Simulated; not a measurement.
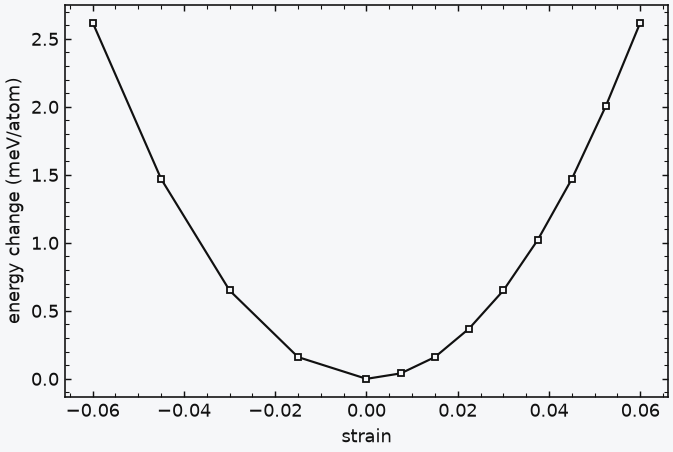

The plot gives the computed energy change against strain for Na, space group Im-3m (No. 229).

The given structure:
```
CELL_PARAMETERS angstrom
-2.11750 2.11750 2.11750
2.11750 -2.11750 2.11750
2.11750 2.11750 -2.11750
ATOMIC_POSITIONS crystal
Na 0.00000 0.00000 0.00000
```

Method: homogeneous strain of a crystal along one Voigt pattern with engineering shear, fractional coordinates fixed, by plane-wave density functional theory with PAW datasets, free energies less that of the undisturbed cell, pressure positive in compression; scalar-relativistic. Level: PBE, no spin polarisation.

| setting | value |
| --- | --- |
| wave cutoff | 420 eV |
| k mesh | 16×16×16 |
| occupations | Gaussian |
| smearing width | 0.15 eV |
| k shift | (0, 0, 0) (mesh steps) |
| start | as given |
| strain pattern | (0, 0, 0, 0, 0, 1) (xx yy zz yz xz xy with engineering shear) |

The points at strain −0.045, −0.015, 0.03 and 0.06 follow from computed ones by symmetry.

From this curve and the settings, what does the calculation give for the tensile stress summed over the strain pattern and pressure at the same points?

The tensile stress summed over the strain pattern rises from −0.378 GPa at strain −0.0600 to 0.378 GPa at 0.0600, and changes sign near 0.000. The pressure goes from −0.184 GPa at strain −0.0600 to −0.184 GPa at 0.0600, not monotonically, with a low of −0.201 GPa at 0.0000.

```
 strain  tensile stress summed over the strain pattern (GPa)  pressure (GPa)
-0.0600                                               -0.378          -0.184
-0.0450                                               -0.282          -0.192
-0.0300                                               -0.187          -0.197
-0.0150                                               -0.093          -0.200
 0.0000                                                0.000          -0.201
 0.0075                                                0.046          -0.201
 0.0150                                                0.093          -0.200
 0.0225                                                0.140          -0.199
 0.0300                                                0.187          -0.197
 0.0375                                                0.234          -0.195
 0.0450                                                0.282          -0.192
 0.0525                                                0.330          -0.188
 0.0600                                                0.378          -0.184
```

Caveats: reference crystal is not relaxed.

Cost: 9 of the runs behind this (PBE single point) took 2 to 11 s of wall time each (median 7 s), on one thread of virtual AMD Turin (Zen 5). Launch command: `dft run input.yaml --threads 1 --pin off --max-ram 2560MiB --backend cpu --events-out ev --progress --plain --runs-dir out`. The hosts were shared, so the times are rough. The program was a development build.
